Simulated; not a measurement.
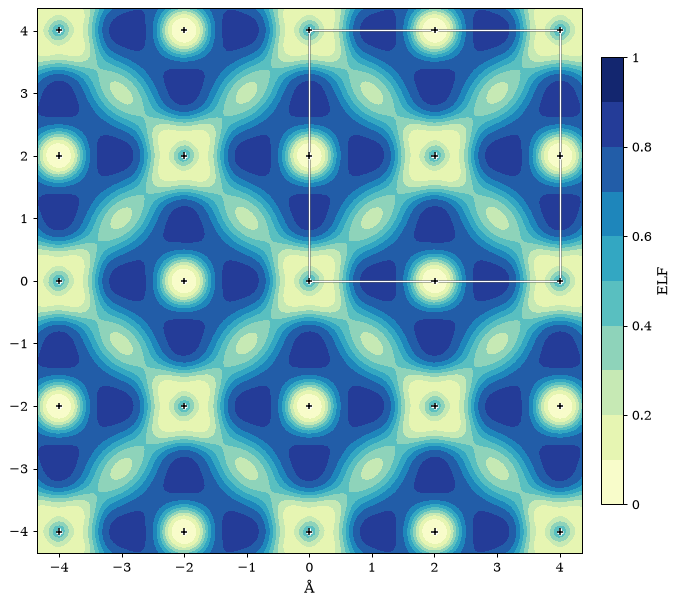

The ELF on a plane through atoms (crosses mark nuclei in the plane).

Method: Kohn-Sham DFT of a periodic cell, LDA, built-in PAW.

Candidates:
A. SiC, a = 4.01 Å, b = 4.01 Å, c = 4.01 Å, α = 90.00°, β = 90.00°, γ = 90.00°. Space group Fm-3m; a generated structure, not necessarily the stable one.
B. Ni, a = 2.45 Å, b = 2.45 Å, c = 4.07 Å, α = 90.00°, β = 90.00°, γ = 120.00°. Space group P6₃/mmc; a cell that goes back to a database of computed crystals (as listed there, or changed since), not necessarily the ambient phase; computed pressure about −11 GPa in this cell; spin-polarised.

Q: Which system is this?

A: Candidate A: SiC on the (001) plane of the conventional cell, which holds Si and C. Si–C (2.00 Å): the ELF peaks at about 0.85 between the atoms.

Wall-clock times with 2 atoms in the input: LDA cell relaxation, 3.8 s; LDA band structure, 4.8 s. They ran on 2 threads of Arm Neoverse V2. This isn't a like-for-like benchmark. The hosts were shared, and the program was a development build.
